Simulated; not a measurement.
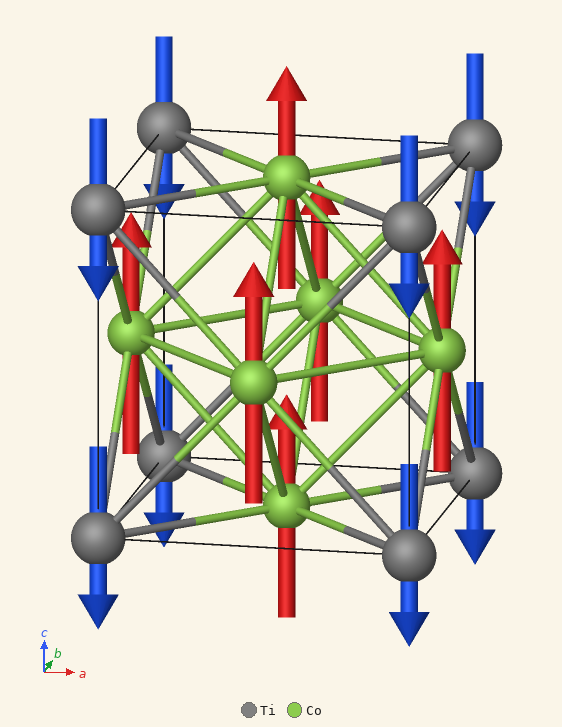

View slightly off an axis, drawn as a ball-and-stick model. Atoms at the boundary of the simulation cell (the box) are drawn once for each face, edge or corner they touch. Arrows are the site magnetic moments above 0.25 μB; longer means larger, and red and blue are up and down (without spin-orbit coupling the axis itself is arbitrary).

This is the state reached for TiCo3. Setup: DFT PBE, scalar-relativistic, plane waves, PAW; 420 eV cutoff, a 14×14×14 sampling of the Brillouin zone, Gaussian smearing of 0.1 eV, collinear spins.

**Which kind of magnetic order is this?**

Ferrimagnetic (within this cell). Site moments: 1 Ti −0.3 μB and 3 Co +0.9 to +1.2 μB. The net spin moment of the whole cell is 2.7 μB.

The structure comes from a structure based on an entry of the Crystallography Open Database. It was relaxed with the program, DFT PBE, scalar-relativistic, plane waves, PAW under a constraint or pressure on the cell, so some stress remains.

At this level of theory the cell isn't at rest (compressed, at 5 GPa), so its distances can differ from those at equilibrium, the more so the softer the solid, and its magnetic state may change on relaxation.

Timing: the PBE cell relaxation behind this (4 atoms in its input) took 3.3 min of wall time on one thread of AMD EPYC 9R45 (Zen 5), with a peak memory of 1.1 GiB. Command: `dft run input.yaml --threads 1 --pin off --max-ram 2560MiB --backend cpu --events-out ev --progress --plain --runs-dir out`. The host was shared, and the program was a development build.
